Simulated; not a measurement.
Single-point calculation, with input and output: ZrO2 (part 1 of 2)

- system: ZrO2 (slab, 24 atoms in the cell)
- method: DFT r2SCAN, scalar-relativistic, plane waves, PAW, no spin polarisation

The structure derives from an entry of the Crystallography Open Database. It belongs to a series of runs on one base structure; here: (1 0 0) slab cut from the bulk. Figures and captions count atoms from 1; the log counts them from 0 in places.

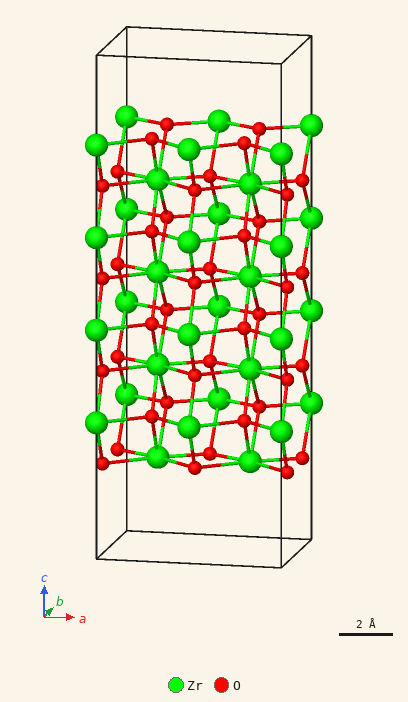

Fig. 1: The structure as given in the input (ball-and-stick view of the 2 × 1 repeat of the cell, with the vacuum cut short, seen slightly off an axis). An atom can appear more than once, as a periodic image.

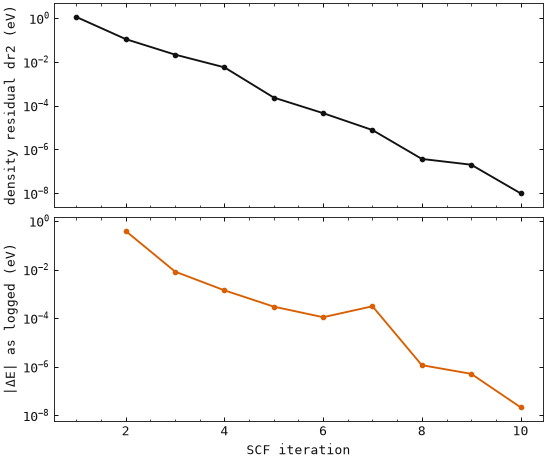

Fig. 2: Convergence of the self-consistent field: density residual dr2 and size of the energy change against the SCF iteration. The residual falls at every step.

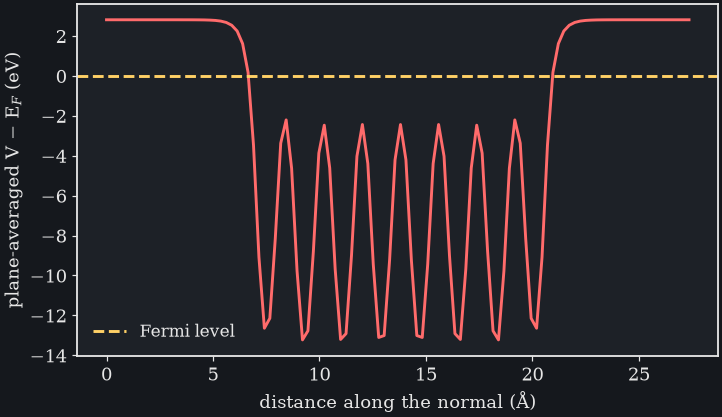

Fig. 3: Plane average of the electrostatic potential energy of an electron across the cell, from the Fermi level. The vacuum level lies 2.81 eV above the Fermi level.

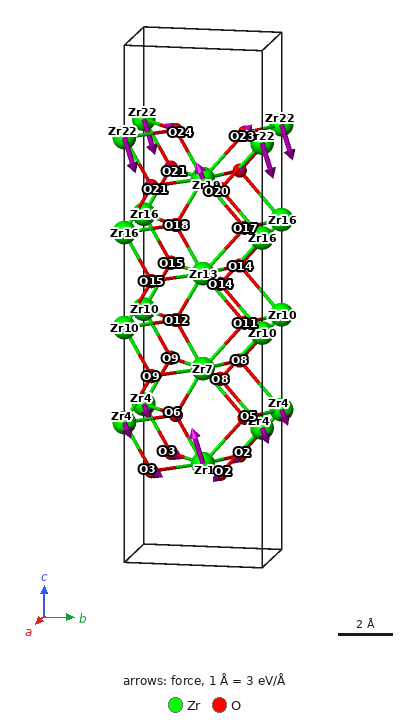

Fig. 4: Forces on the atoms as pink arrows (ball-and-stick view of the cell of the calculation, with the vacuum cut short, seen slightly off an axis; atoms are numbered from 1 in the order of the input); the smallest are left out. The largest act on Zr1, Zr22 (4.22 eV/Å); Zr4, Zr19 (1.96 eV/Å); O3, O24 (1.50 eV/Å); O2, O23 (1.30 eV/Å). The geometry is not a stationary point of this energy.

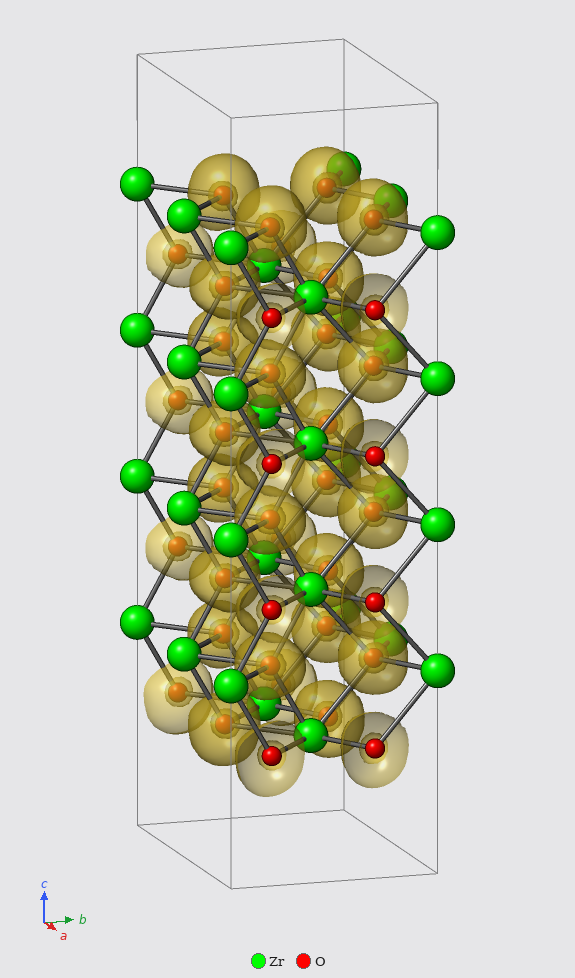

Fig. 5: Isosurface of the ELF at 0.7 (yellow), seen slightly off an axis. Only the valence region is drawn (cores and ρ < 0.01 e/Å³ removed). Sticks mark near contacts. Along the contacts the grid gives the following. Zr–O (2.07 Å): the ELF peaks at about 0.80 in the valence shell of O, 0.6 Å from its nucleus, and drops to about 0.25 between the two atoms. Zr–O (2.40 Å): the ELF is about 0.10 at the midpoint, which marks ionic bonding with no shared pair. The fields are those of the smooth PAW valence density.

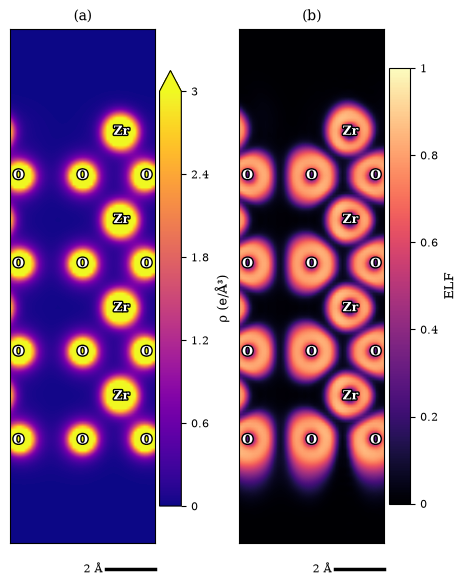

Fig. 6: (a) valence pseudo-density; (b) ELF on the (100) plane of the calculation cell, a cut from vacuum to vacuum. Atoms in the plane: O and Zr. Zr–O (2.07 Å): ρ at the midpoint is about 0.73 e/Å³; the ELF peaks at about 0.80 in the valence shell of O, 0.6 Å from its nucleus, and drops to about 0.25 between the two atoms. The density dies away to nearly zero in the vacuum. The strong features right at Zr lie inside the PAW spheres (semicore, d or f shells) and say nothing about bonding.

The input that produced these results follows, with the program's output.

## Input file
```yaml
crystal:
  lattice:
    - [3.6014526624, 0.0, 0.0]
    - [0.0, 5.2281148285, 0.0]
    - [0.0, 0.0, 27.6050843183]
  atoms:
    - { symbol: Zr, position: [0.5, 0.5, 0.2716890814] }
    - { symbol: O, position: [0.0, 0.6967750477, 0.2716890814] }
    - { symbol: O, position: [0.0, 0.1967750477, 0.2716890814] }
    - { symbol: Zr, position: [0.0, 0.0, 0.3369207724] }
    - { symbol: O, position: [0.5, 0.8032249523, 0.3369207724] }
    - { symbol: O, position: [0.5, 0.3032249523, 0.3369207724] }
    - { symbol: Zr, position: [0.5, 0.5, 0.4021524635] }
    - { symbol: O, position: [0.0, 0.6967750477, 0.4021524635] }
    - { symbol: O, position: [0.0, 0.1967750477, 0.4021524635] }
    - { symbol: Zr, position: [0.0, 0.0, 0.4673841545] }
    - { symbol: O, position: [0.5, 0.8032249523, 0.4673841545] }
    - { symbol: O, position: [0.5, 0.3032249523, 0.4673841545] }
    - { symbol: Zr, position: [0.5, 0.5, 0.5326158455] }
    - { symbol: O, position: [0.0, 0.6967750477, 0.5326158455] }
    - { symbol: O, position: [0.0, 0.1967750477, 0.5326158455] }
    - { symbol: Zr, position: [0.0, 0.0, 0.5978475365] }
    - { symbol: O, position: [0.5, 0.8032249523, 0.5978475365] }
    - { symbol: O, position: [0.5, 0.3032249523, 0.5978475365] }
    - { symbol: Zr, position: [0.5, 0.5, 0.6630792276] }
    - { symbol: O, position: [0.0, 0.6967750477, 0.6630792276] }
    - { symbol: O, position: [0.0, 0.1967750477, 0.6630792276] }
    - { symbol: Zr, position: [0.0, 0.0, 0.7283109186] }
    - { symbol: O, position: [0.5, 0.8032249523, 0.7283109186] }
    - { symbol: O, position: [0.5, 0.3032249523, 0.7283109186] }
basis:
  ecutwfc: 500
kpoints:
  mp_grid: { grid: [7, 5, 1] }
hamiltonian:
  xc: r2scan
scf:
  occupations: { method: gaussian, width: 0.05 }
output:
  forces: true
  stress: true
  eigenvalues: true
  write_density: true
  write_potential: true
  elf: true
  volumetric_format: npy
efield:
  axis: 3
  dipole_correction: true
  ramp_width: 0.04
```

Command:
```bash
dft run input.yaml --threads 2 --pin off --max-ram 5120MiB --backend cpu --events-out ev --progress --plain --runs-dir out
```

## Log
```
Engine: dft, x86_64-unknown-linux-gnu
Pseudopotentials: kind: paw
Pseudopotential: Zr, paw, valence charge 12, recommended cutoff 500 eV (meta_gga), Zr.paw
Pseudopotential: O, paw, valence charge 6, recommended cutoff 500 eV (meta_gga), O.paw
Functional definition: r2SCAN
  parameter k0 = 0.174
  parameter k1 = 0.065
  parameter a1 = 4.9479
  exchange = r2scan_x(k0 = k0, k1 = k1, a1 = a1)
  correlation = r2scan_c
Crystal: 24 atoms, lattice volume = 519.771 Å³
Basis set: ecut = 500 eV, 13267 PW (Γ), exchange–correlation on 108×160×864 points (64 copies of the dense FFT grid, shifted against one another)
Bands: 120, of which v1, the nominal top of the filled ones, is band 96 counted from 1 (95 counted from 0)
Symmetry: 2 space group operations
k-points: 12 of 35 (time reversal used)
Non-local potential: Zr, projectors of the file, l = 0: 3, l = 1: 2, l = 2: 2, l = 3: 2
Non-local potential: O, projectors of the file, l = 0: 2, l = 1: 2, l = 2: 1
PAW form: soft (Blöchl's): semilocal exchange-correlation on the pseudo side does not see the compensation charge
PAW frozen core: Zr, regenerated for the run's functional (the file was generated under x = pbe(κ = 0.804, μ = 0.2195149727645171), c = pbe(β = 0.06672455060314922))
PAW frozen core: O, regenerated for the run's functional (the file was generated under x = pbe(κ = 0.804, μ = 0.2195149727645171), c = pbe(β = 0.06672455060314922))
PAW one-centre angular grid: Zr, 590 points (default); XC on 160 Gauss nodes
PAW one-centre angular grid: O, 302 points (default); XC on 160 Gauss nodes
Initial density: superposition of atomic densities (neutral atoms: chi_scale 0, normalization atom), corrected by the library's trained network
Initial wavefunctions: pseudopotential atomic-orbital guess
Functional: x = r2scan, c = r2scan; τ floored in thin density (d = 2e-4 eV/Å³)
```

The r2SCAN single point behind this (24 atoms in its input) took 2 min (wall time) on 2 threads of Intel Xeon Platinum 8488C (Sapphire Rapids), with a peak memory of 2.2 GiB. The host was shared with other jobs. The program was a development build.
